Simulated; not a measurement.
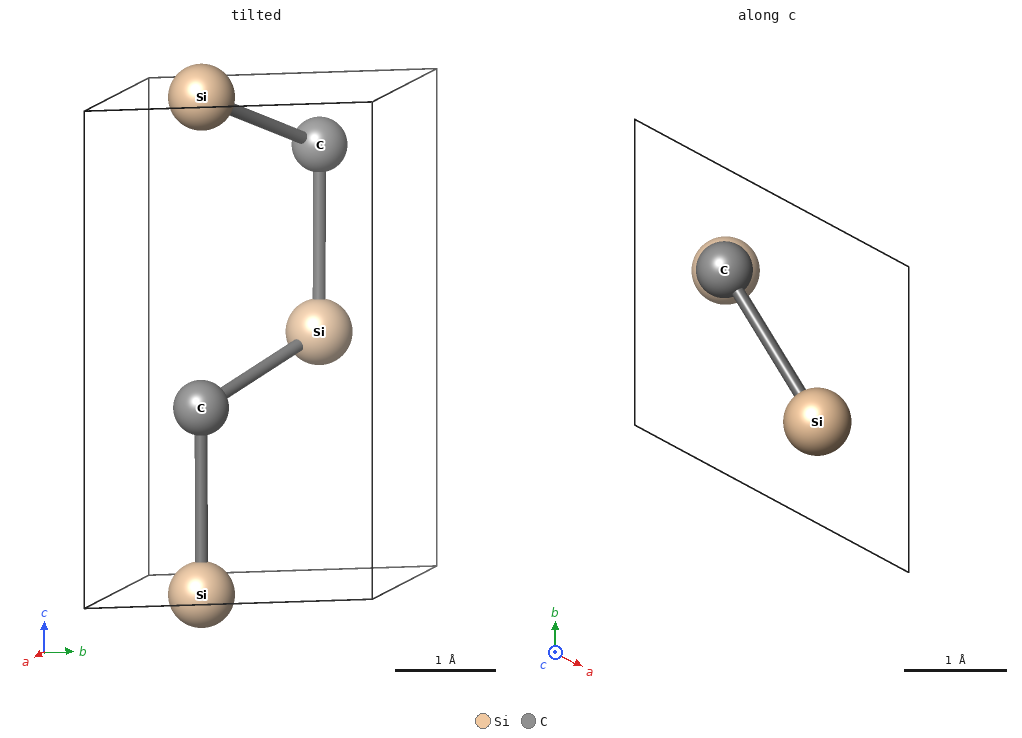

A ball-and-stick rendering, viewed slightly off an axis and along the c axis. One unit cell is framed, with atoms on its boundary repeated.

SiC, a = 3.076 Å, b = 3.023 Å, c = 5.048 Å, α = 90.00°, β = 90.00°, γ = 118.29°. Strictly the space group is P2_1 (No. 4, within 0.01 Å). It is a distorted form of a primitive hexagonal structure, space group P6_3mc (No. 186) within 0.25 Å: wurtzite. The structure was taken from a structure listed in the Materials Project. The cell was then strained or its atoms displaced on purpose. It was the input of a calculation with the program.

This one geometry was computed with an electronic-structure code (DFT, plane waves, PAW) at three levels of theory: PBE, r2SCAN and HSE06. It was relaxed with r2SCAN and then strained.

### Which level gives the highest pressure at this volume, and what does that say about its equilibrium volume?

Highest: PBE (3.6 GPa), which points to the largest equilibrium volume. Lowest, with the smallest volume: HSE06 (-1.1 GPa). Levels within 0.5 GPa of each other can't be told apart.

### How does the band gap change with the level of theory?

PBE: a gap of 2.10 eV, indirect; r2SCAN: a gap of 2.47 eV, indirect; HSE06: a gap of 2.98 eV, indirect.

### Collect the results in a table.

| level | cutoff (eV) | k-mesh of the run's cell | gap (eV) | pressure (GPa) |
| --- | --- | --- | --- | --- |
| PBE | 420 | 12×12×6 | 2.10 | 3.6 |
| r2SCAN | 500 | 12×12×6 | 2.47 | 0.1 |
| HSE06 | 420 | 6×6×4 | 2.98 | -1.1 |

Gaps are taken on the k-mesh, the band path or extra points of each run.

Wall-clock times with 4 atoms in the input: PBE single point, 5.9 s; r2SCAN single point, 11 s; HSE06 single point, 34 s. They ran on 4 threads of Arm Neoverse V1. Launch command: `dft run input.yaml --threads 4 --pin off --max-ram 5529MiB --backend cpu --events-out ev --progress --plain --runs-dir out`. The times give a sense of scale, and aren't a controlled comparison. The hosts were shared, so the times are rough. The program was a development build.
